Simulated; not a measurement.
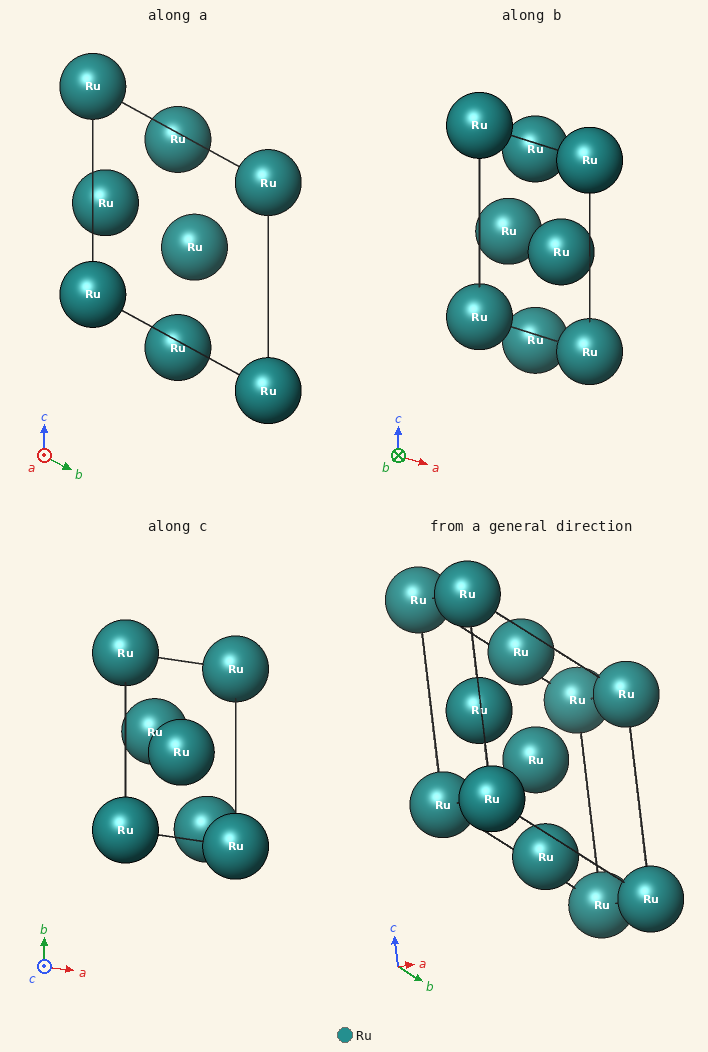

Spheres-only drawing of the structure, looking along the a axis, along the b axis, along the c axis and from a general direction. The unit cell is drawn as a box.

Unit-cell dimensions: a = 2.72 Å, b = 4.71 Å, c = 5.09 Å, α = 117.59°, β = 105.51°, γ = 90.00°.

**Count the atoms in the cell.**

4 (ruthenium), counting shared atoms by their share.

**What is the undistorted parent?**

It is a distorted form of a primitive hexagonal structure, space group P6_3/mmc (No. 194) within 0.45 Å: hexagonal close-packed (Mg type).

Source of the structure: a structure as deposited in the Crystallography Open Database. The cell was then strained or its atoms displaced on purpose. It was set up as input for a calculation with the program.

A run of the PBE single point behind this (4 atoms in its input) was stopped at its time limit after 2.4 min of wall time on one thread of Arm Neoverse V1, with a peak memory of 2 GiB. The host was shared with other jobs. The program was a development build.
